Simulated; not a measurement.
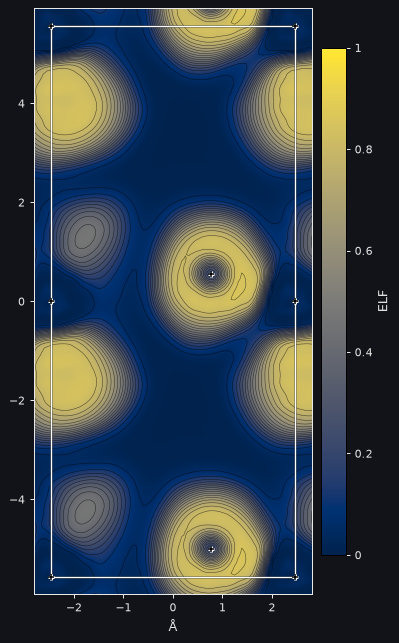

The electron localisation function on a plane through atoms (crosses mark nuclei in the plane).

Theory: DFT PBEsol, scalar-relativistic, plane waves, PAW.

Candidates:
A. RbBr, a = 5.59 Å, b = 5.59 Å, c = 5.59 Å, α = 90.00°, β = 90.00°, γ = 90.00°. Space group Fm-3m; computed pressure about 40 GPa in this cell.
B. ZnSe, a = 5.63 Å, b = 5.63 Å, c = 5.63 Å, α = 90.00°, β = 90.00°, γ = 90.00°. Space group F-43m.
C. Al2O3, a = 9.67 Å, b = 5.50 Å, c = 4.92 Å, α = 90.00°, β = 90.00°, γ = 90.00°. Space group Cmc2₁; a structure from a database of computed crystals, not necessarily the ambient phase.

> Which system is this?

Candidate C: Al2O3 on the (11̄0) plane of the conventional cell, which holds Al and O. Al–O (1.78 Å): the ELF peaks at about 0.85 in the valence shell of O, 0.6 Å from its nucleus, and is about 0.85 at the midpoint.

Wall times: PBEsol cell relaxation (2 runs, 2 atoms), 12 to 22 s each on one thread; PBEsol single point (10 atoms), 28 s on 2 threads. They ran on Arm Neoverse N1 or Arm Neoverse V1. Each time covers all that its run computed. The hosts were shared, so the times are rough. The program was a development build.
